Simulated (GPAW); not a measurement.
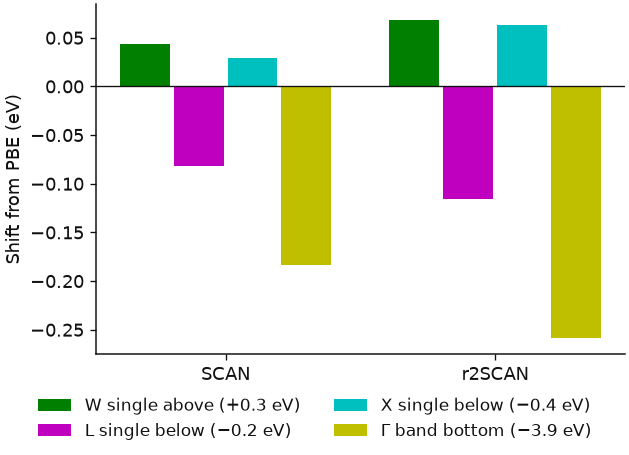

Levels near the Fermi level of fcc Ca, space group Fm-3m, 1 atom in the primitive cell (cubic a = 5.588 Å), a metal, by three methods on one cell, as shifts from PBE. Each level is counted from the Fermi level of its run and named by k point, degeneracy (spin aside) and side; the legend gives its PBE energy; the band bottom is the lowest valence level above the core-like shells.

### Which method departs most from PBE, and how?

r2SCAN: it moves W single above by +0.07 eV, L single below by −0.12 eV, X single below by +0.06 eV and Γ band bottom by −0.26 eV.

### How does the occupied bandwidth compare?

The Fermi level lies 3.92 eV (PBE), 4.11 eV (SCAN) and 4.18 eV (r2SCAN) above the band bottom.

```
method  W single above (eV)  L single below (eV)  X single below (eV)  Γ band bottom (eV)
   PBE                 0.27                −0.16                −0.37               −3.92
  SCAN                 0.31                −0.24                −0.34               −4.11
r2SCAN                 0.34                −0.27                −0.30               −4.18
```

Settings. PBE: GPAW PAW data sets (gpaw-data 1.2.1), 8×8×8 k mesh, 600 eV cutoff, Fermi-Dirac smearing of 0.05 eV (GPAW 26.7.0). SCAN: GPAW PAW data sets (gpaw-data 1.2.1), 8×8×8 k mesh, 600 eV cutoff, Fermi-Dirac smearing of 0.05 eV (GPAW). r2SCAN: GPAW PAW data sets (gpaw-data 1.2.1), 8×8×8 k mesh, 600 eV cutoff, Fermi-Dirac smearing of 0.05 eV (GPAW). No run carries moments or holds spin-orbit coupling.

The k mesh is thin for a metal, so its Fermi level is uncertain. SCAN and r2SCAN: the PAW data sets were made with another functional. The Fermi levels are those of this mesh and smearing.

Wall times: PBE band structure, 42 s; r2SCAN single point, 52 s; SCAN single point, 64 s. They ran on one thread of Arm Neoverse V1. Each time covers all that its run computed. The hosts were shared, so the times are rough.
